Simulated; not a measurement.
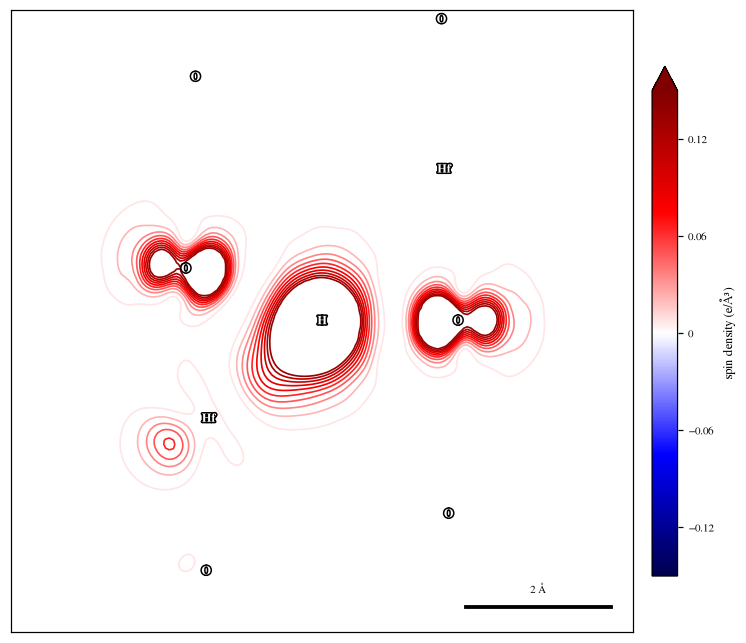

*Interstitial H in HfO2 (48-site supercell, relaxed). Spin density (up less down): a map on a plane through the defect site (centre) and two of its neighbours; periodic copies of the defect may show near the edges.*

Host space group P4_2/mnm; k mesh 2×2×1, Gaussian smearing of 0.05 eV; spin-polarised. The H atom has relaxed 0.8 Å away from where it was put; distances are from its end position. The host cell comes from a database of computed structures, not from a measurement. Periodic copies of the defect are only 7.5 Å apart, so its states may overlap. The defect started at one place with small seeded moments; other sites and spin states weren't tried.

All numbers below come from an electronic-structure code, DFT PBE, scalar-relativistic, plane waves, PAW.

In a PAW calculation such maps are meaningful between the atoms, not at the nuclei.

What does the spin density show?

Answer. The supercell carries 1.0 μB. The unpaired spin is localised: about 95 % of it stands above the even share that like atoms far from the site hold, and about 90 % lies on the six atoms within 2.3 Å of the site, out of 49. The largest shares are on the H atom at the site (50 %), one O atom 1.9 Å from the site (15 %), one O atom 2.0 Å from the site (10 %) and two O atoms 2.2 Å from the site (15 % together). Shares are sums over atomic cells sized by the Bader volumes, so neighbours' cells catch the tails of the central atom's orbitals, and their own moments can be near zero or opposite.

Run times: 5.6 min (neutral defect) and 23 s (perfect supercell), on 4 threads of Arm Neoverse N1, with other jobs on the host.
